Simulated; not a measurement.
System: Ge (space group Cmmm).

How it was computed, with an electronic-structure code: plane-wave DFT, no spin polarisation; energies at scaled volumes of the given cell, shape and fractions fixed, counted from the fit's minimum, third-order Birch-Murnaghan fit. All runs: no spin polarisation.

occupations Fermi–Dirac; smearing width 0.05 eV; potentials built-in PAW.

Settings that differ: PBE0: density cutoff 1680 eV, wave cutoff 420 eV, k mesh 6×6×6; r2SCAN: density cutoff 2000 eV, wave cutoff 500 eV, k mesh 11×11×10.

Predict the pressure against volume, with one curve for each functional. The cases: PBE0; r2SCAN.

The fitted equilibrium volumes, smallest first, are r2SCAN 18.740, PBE0 18.774 Å³/atom. The fitted bulk moduli, smallest first, are r2SCAN 73.5, PBE0 84.0 GPa. For PBE0, the pressure falls from 1.61 GPa at volume 18.43 Å³/atom to −6.78 GPa at 20.78 Å³/atom, and changes sign near 18.78 Å³/atom. For r2SCAN, the pressure falls from 1.25 GPa at volume 18.43 Å³/atom to −6.15 GPa at 20.78 Å³/atom, and changes sign near 18.74 Å³/atom.

PBE0:
```csv
volume (Å³/atom),pressure (GPa)
18.43,1.61
18.82,-0.22
19.21,-1.86
19.61,-3.31
20.00,-4.61
20.39,-5.76
20.78,-6.78
```

r2SCAN:
```csv
volume (Å³/atom),pressure (GPa)
18.43,1.25
18.82,-0.32
19.21,-1.74
19.61,-3.03
20.00,-4.19
20.39,-5.23
20.78,-6.15
```

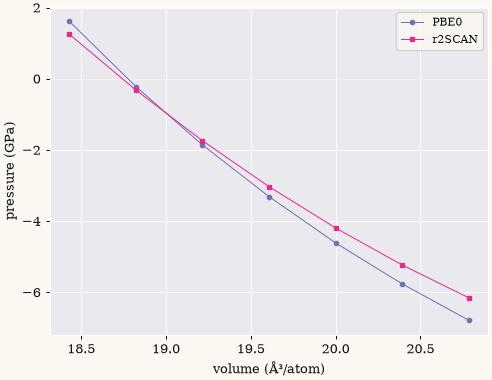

Note: coarse k mesh (PBE0); shape and atomic fractions are frozen while scaling, which makes layered, chain and framework solids too stiff.

Wall times: r2SCAN single point (7 runs), 8.4 to 12 s each; PBE0 single point (7 runs), 53 to 79 s each; r2SCAN equation of state, 70 s; PBE0 equation of state, 8 min. They ran on 2 threads of Intel Xeon at 2.5 GHz (Skylake/Cascade Lake). The times give a sense of scale, and aren't a controlled comparison. The hosts were shared, and the program was a development build.
